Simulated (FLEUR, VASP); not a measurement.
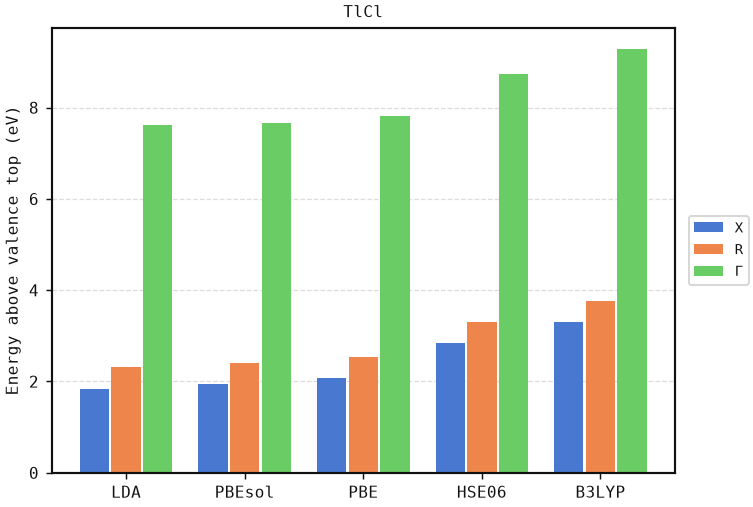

Lowest conduction level at each named k point, counted from the valence-band top at X, by several methods on one cell of CsCl-type TlCl, space group Pm-3m (No. 221), 2 atoms in the cell; cubic a = 3.834 Å. All runs are without spin-orbit coupling and carry no moments.

How do the methods rank at X?

Answer. From low to high: LDA 1.84, PBEsol 1.94, PBE 2.08, HSE06 2.84, B3LYP 3.31 eV.

Do the methods agree on which of these conduction levels is lowest?

Answer. Yes: all put it at X.

| method | program | X (eV) | R (eV) | Γ (eV) |
| --- | --- | --- | --- | --- |
| LDA | VASP | 1.84 | 2.31 | 7.61 |
| PBEsol | VASP | 1.94 | 2.41 | 7.67 |
| PBE | VASP | 2.08 | 2.54 | 7.82 |
| HSE06 | FLEUR | 2.84 | 3.31 | 8.74 |
| B3LYP | VASP | 3.31 | 3.76 | 9.28 |

Settings. LDA: VASP PAW LDA potentials, release 64 (Tl_d, Cl), 8×8×8 k mesh, 520 eV cutoff, Gaussian smearing of 0.02 eV (VASP). PBEsol: VASP PAW PBE potentials, release 64 (Tl_d, Cl), 8×8×8 k mesh, 520 eV cutoff, Gaussian smearing of 0.02 eV (VASP 6.6.1). PBE: VASP PAW PBE potentials, release 64 (Tl_d, Cl), 8×8×8 k mesh, 520 eV cutoff, Gaussian smearing of 0.02 eV (VASP 6.6.1). HSE06: all-electron, 4×4×4 k mesh, Fermi-Dirac smearing of 0.05 eV (FLEUR MaX-R8.1 (patched build s14)). B3LYP: VASP PAW PBE potentials, release 64 (Tl_d, Cl), 4×4×4 k mesh, 520 eV cutoff, Fermi-Dirac smearing of 0.05 eV (VASP).

These are five of the 24 methods that were run on this cell. Runs that lie over 0.07 eV from the median of the programs for their method weren't drawn. The runs come from different programs and meshes, which adds differences of its own. Spin-orbit coupling is left out, which matters for Tl. PBEsol and B3LYP: the PAW data sets were made with another functional. HSE06 and B3LYP: the k mesh is thin for exact exchange. HSE06: core states are solved in the semilocal potential.

Wall times: HSE06 single point in FLEUR, 15 min on 2 threads. They ran on AMD EPYC 7R13 (Zen 3) or Intel Xeon Platinum 8259CL (Skylake/Cascade Lake). Each time covers all that its run computed. The hosts were shared with other jobs.
